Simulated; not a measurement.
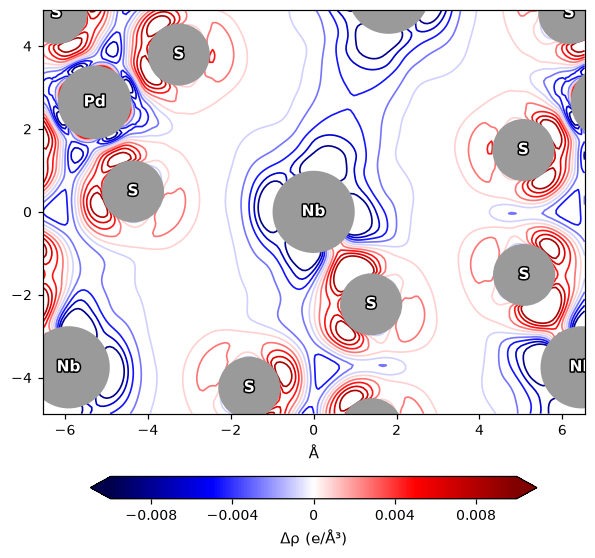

Nb₂PdS₆: difference of two self-consistent densities at the same geometry, ρ(r2SCAN) − ρ(PBE), on the (010) plane of the conventional cell. Grey discs cover the cores, where the PAW densities can't be compared. Cores are masked to 1.0 Å (Nb), 0.9 Å (Pd) and 0.7 Å (S).

Space group C2/m. The cell comes from a database of computed structures, not from a measurement.

Both runs: unnamed code, scalar-relativistic, plane waves and PAW, same cutoff, k-points and PAW files (made with PBE).

**What differs between the two levels of theory?**

Against PBE, and outside the masked cores, the largest gain, 0.018 e/Å³, lies 0.9 Å from a sulfur nucleus, and the largest loss lies at the edge of the masked core of Nb.
- Bader charges are Nb +1.82, Pd +0.26 and S −0.73 to −0.60 e with PBE and Nb +1.95, Pd +0.30 and S −0.78 to −0.66 e with r2SCAN.
- At this volume the pressure is 0 GPa with PBE and −1 GPa with r2SCAN.

Cost: of two timed runs behind this (inputs of 9 atoms), the shorter took 1.8 min of wall time and the longer 2.3 min, on 2 threads of Arm Neoverse V1. The hosts were shared with other jobs. The program was a development build.
